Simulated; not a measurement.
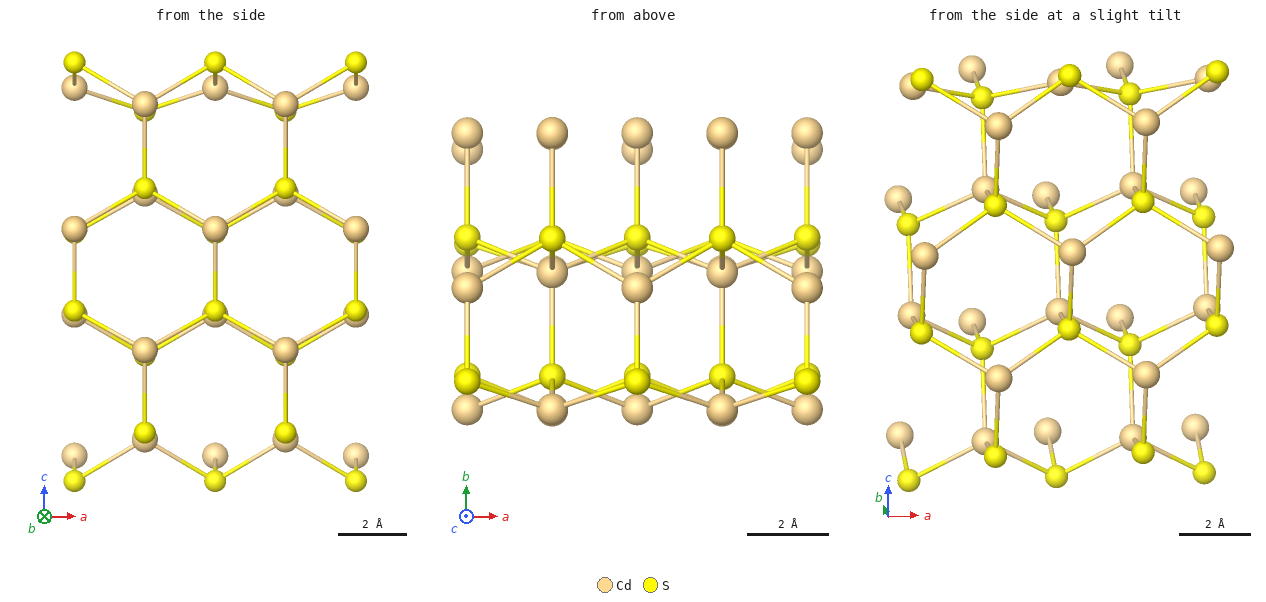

A ball-and-stick picture of a periodic slab, seen from the side, from above and from the side at a slight tilt. The surface normal points up in side views; the vacuum is left out. 2×1 cells are drawn in the plane, with atoms at the edges repeated.

The cell holds 8 Cd, 8 S. The slab was cut from bulk CdS (P6_3mc).

> Which atoms form the outer planes?

The top face ends in S, the bottom face in S. The two faces are alike.

> How far apart are the outermost atoms along the normal?

About 12 Å from the lowest to the highest atom.

> Index the surface.

(1 0 0).

Electronic-structure method: unnamed code, DFT PBE, scalar-relativistic, plane waves, PAW. Parameters: E_cut = 420 eV, a 6×4×1 mesh of k-points, Gaussian smearing of 0.05 eV, no spin polarisation.

> How far below the vacuum level of the top face are the band edges?

The valence edge lies 5.96 eV below it (ionisation potential) and the conduction edge 4.60 eV (electron affinity). These are Kohn-Sham band edges, only estimates of the true removal and addition energies, and on cut faces they can belong to dangling-bond states in place of the bulk bands.

It goes back to a structure based on an entry of the Materials Project, from which, or from its relaxed cell, a slab was cut. The atoms were relaxed in a fixed cell with the program, DFT PBE, scalar-relativistic, plane waves, PAW.

Run time: the PBE relaxation behind this (16 atoms in its input) took 1.8 min (wall time) on 4 threads of Intel Xeon 6975P-C (Granite Rapids), with a peak memory of 2.4 GiB. Command: `dft run input.yaml --threads 4 --pin off --max-ram 8192MiB --backend cpu --events-out ev --progress --plain --runs-dir out`. The host was shared with other jobs. The program was a development build.
